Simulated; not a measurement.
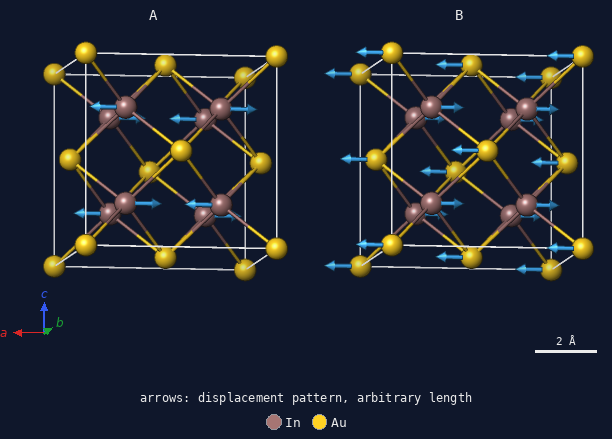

Modes of crystalline In₂Au at 0.98 times its rest volume, space group Fm-3m (No. 225), at the zone centre (one member of each degenerate set). The blue arrows are the displacements of the atoms (eigenvector over the root of the mass), of arbitrary overall length and sign. Style: ball-and-stick. Shown: the conventional cell (4 times the calculation's cell), from a free direction. Lengths and directions refer to the drawn axes.

All numbers below come from DFT LDA, scalar-relativistic, plane waves, PAW.

The frequencies depend somewhat on the k-mesh and the smearing.

Give the symmetry species and the selection rules of each.

Answer. A is T₂g, Raman-active by symmetry (126 cm⁻¹). B is T₁u, infrared-active by symmetry (133 cm⁻¹). The crystal has a centre of inversion, so no mode is both. In a metal the free carriers screen the infrared response.

The LDA phonon run behind this took 79 s of wall time on one thread of Arm Neoverse V2, with a peak memory of 1.1 GiB. The host was shared, and the program was a development build.
